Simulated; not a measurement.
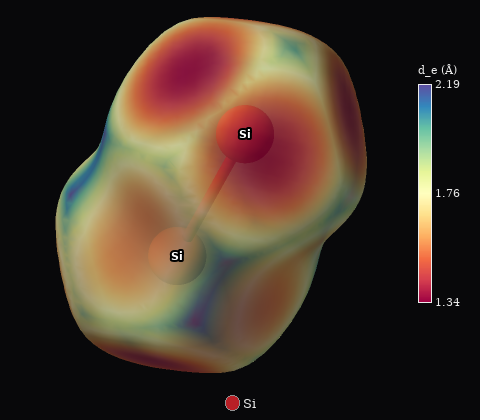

Hirshfeld surface computed for one Si$_{2}$ unit (covalently bonded non-metal atoms) in TbSi2Ag2 (I4/mmm, No. 139), coloured by d_e.

The surface is where the fragment's share of the procrystal density (the sum of the densities of spherically averaged neutral Hartree-Fock atoms) equals one half. d_i and d_e are the distances from the surface to the nearest nucleus inside and outside. From Rb on the atoms have core potentials, so only their outer electrons count.

Source of the atomic positions: a calculation's input that goes back to an entry of the Crystallography Open Database (an earlier step may have relaxed or displaced it).

```
Tb Si Ag
1.0
     4.12980    0.00000    0.00000
     0.00000    4.12980    0.00000
     0.00000    0.00000   10.72220
Tb Si Ag
2 4 4
Direct
  0.00000 0.00000 0.00000
  0.50000 0.50000 0.50000
  0.00000 0.00000 0.39630
  0.50000 0.50000 0.10370
  0.50000 0.50000 0.89630
  0.00000 0.00000 0.60370
  0.00000 0.50000 0.25000
  0.50000 0.00000 0.25000
  0.50000 0.00000 0.75000
  0.00000 0.50000 0.75000
```

Question: What is the shortest distance from the fragment to an atom outside it?

Answer: Si–Ag, 2.59 Å.

Question: How is the surface shared among contacts (nearest atom inside ··· nearest atom outside)?

Answer: Si···Ag 61 %, Si···Tb 39 %. The surface faces 12 neighbours with more than 2 % of its area each: 8 Ag + 4 Tb.

Question: Give the size and shape of the surface.

Answer: It encloses about 26.9 Å³, has an area of about 47 Å² and a globularity of 0.93 (1 for a sphere).

The run behind this (5 atoms in its input) lasted 2.6 s of wall time on 2 threads (processor not recorded). The program was a development build.
